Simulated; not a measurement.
BaGaSi: several calculations on one system

### Relaxation

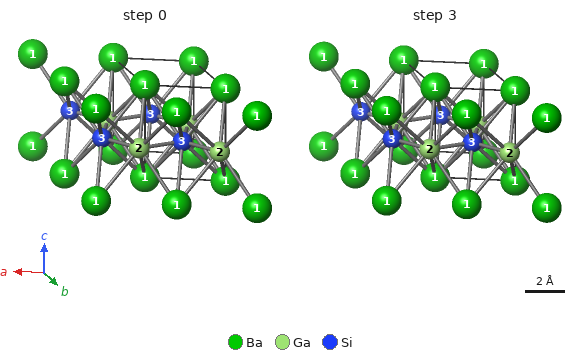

The structure of solid BaGaSi (set up in P-6m2) before (left) and after (right) a relaxation, at one scale.

A ball-and-stick model of the cell of the calculation, repeated 2 × 2 × 1 with one cell outlined, seen from a free direction.

Method: DFT PBEsol, scalar-relativistic, plane waves, PAW.

Input file:
```yaml
crystal:
  lattice:
    - [4.2377999971, 0.0, 0.0]
    - [-2.1188999985, 3.6700424536, 0.0]
    - [0.0, 0.0, 5.18213978]
  atoms:
    - { symbol: Ba, position: [0.0, 0.0, 0.0] }
    - { symbol: Ga, position: [0.33333333, 0.66666667, 0.5] }
    - { symbol: Si, position: [0.66666667, 0.33333333, 0.5] }
basis:
  ecutwfc: 420
kpoints:
  mp_grid: { grid: [12, 12, 8] }
hamiltonian:
  xc: pbesol
scf:
  occupations: { method: gaussian, width: 0.1 }
output:
  forces: true
  stress: true
  eigenvalues: true
relax:
  adjacent_minimum: "off"
  f_tol: 0.005
  max_steps: 80
  cell: { stress_tol: 0.05 }
```

Question: What changed between the two?

Answer: The energy falls by 7.3 meV per atom in 2 accepted moves (3 points after the start). All forces vanish by symmetry, so only the cell relaxes. The pressure goes from −1.84 to −0.02 GPa. At 1 point the geometry stayed and the basis and grid were re-selected for the new cell (energy shift of 0.1 meV per atom at most each time). The atoms keep their places relative to the cell (all moves are under 0.005 Å). The volume changes by −3.9 %, with a = b 4.238 → 4.212 Å (−0.6 %), c 5.182 → 5.043 Å (−2.7 %). Among the contacts that change: Ba1–Si3 3.564 → 3.503 Å, Ba1–Ga2 3.564 → 3.503 Å, Ga2–Si3 2.447 → 2.432 Å. The space group stays P-6m2 (No. 187).

### A change

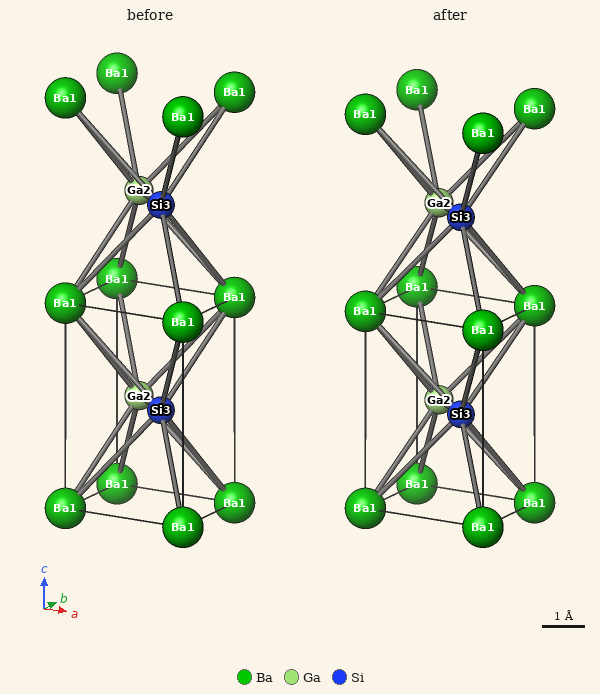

Left: solid BaGaSi (set up in P-6m2). Right: the same structure after one change, at the same scale. The picture is a ball-and-stick view of the cell of the calculation, repeated 1 × 1 × 2 with one cell outlined, seen slightly off an axis.

Level of theory: DFT PBEsol, scalar-relativistic, plane waves, PAW. (plane-wave cutoff 420 eV; k-point mesh 12 × 12 × 8; occupations gaussian; smearing width 0.1 eV; no spin polarisation)

Q: Which change leads from the left to the right?

A: Strain along c alone, −4.0 %, is applied. Symmetry leaves the atoms no freedom, so this is a single point.

Q: What does the change do?

A: It costs 12.1 meV per atom. The pressure goes from 0.0 to 2.1 GPa. The principal stresses (compression positive) are 3.8 GPa along c and 1.2 GPa across it. All forces vanish by symmetry. Among the bonded contacts that change: Ba–Si 3.503 → 3.431 Å, Ba–Ga 3.503 → 3.431 Å. The space group stays P-6m2 (No. 187).

### Series

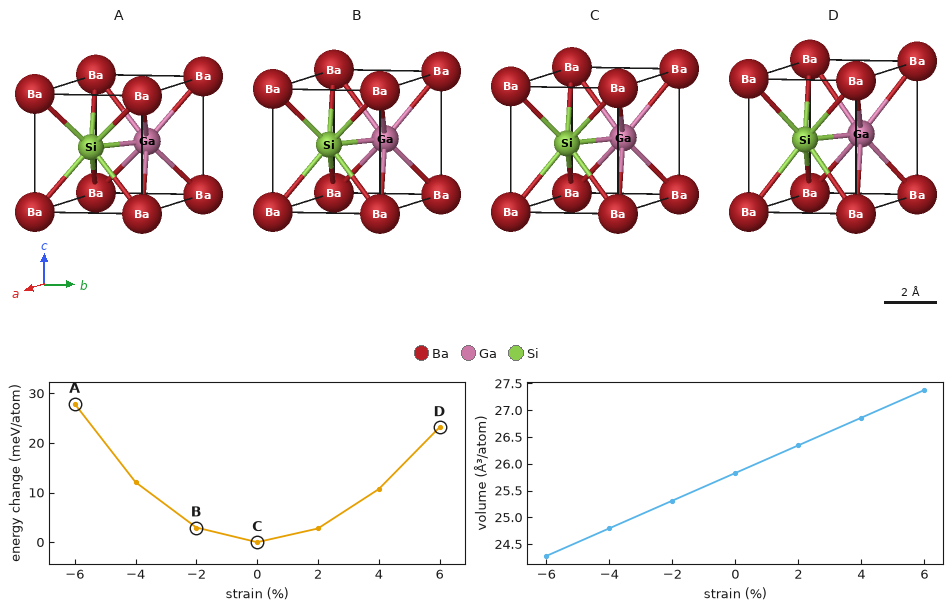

Members of a series of calculations on crystalline BaGaSi (set up in P-6m2), marked on the first curve. Style: ball-and-stick. Shown: the cell of the calculation, from a free direction.

Method: DFT PBEsol, scalar-relativistic, plane waves, PAW. Settings: plane-wave cutoff 420 eV; k-point mesh 12 × 12 × 8; occupations gaussian; smearing width 0.1 eV; no spin polarisation.

Which kind of strain is it, and how does the structure respond?

Strain along c alone, the other axes held, atoms relaxed. A (strain −6.0 %): energy change 27.9 meV/atom, volume 24.28 Å³ per atom. B (strain −2.0 %): energy change 3.0 meV/atom, volume 25.31 Å³ per atom. C (strain 0.0 %): energy change 0.0 meV/atom, volume 25.83 Å³ per atom. D (strain 6.0 %): energy change 23.2 meV/atom, volume 27.38 Å³ per atom. The rest compares A with D. The drawn cell changes as follows: a = b unchanged at 4.212 Å, c 4.741 → 5.346 Å (+12.8 %); the volume changes by +12.8 %. Among the bonded contacts that change: Ba–Si 3.396 → 3.614 Å, Ba–Ga 3.396 → 3.614 Å.

Wall times with 3 atoms in the input, where recorded: PBEsol single point (7 runs), 14 to 16 s each; PBEsol cell relaxation, 68 s. They ran on one thread (processor not recorded). This isn't a like-for-like benchmark. The program was a development build.
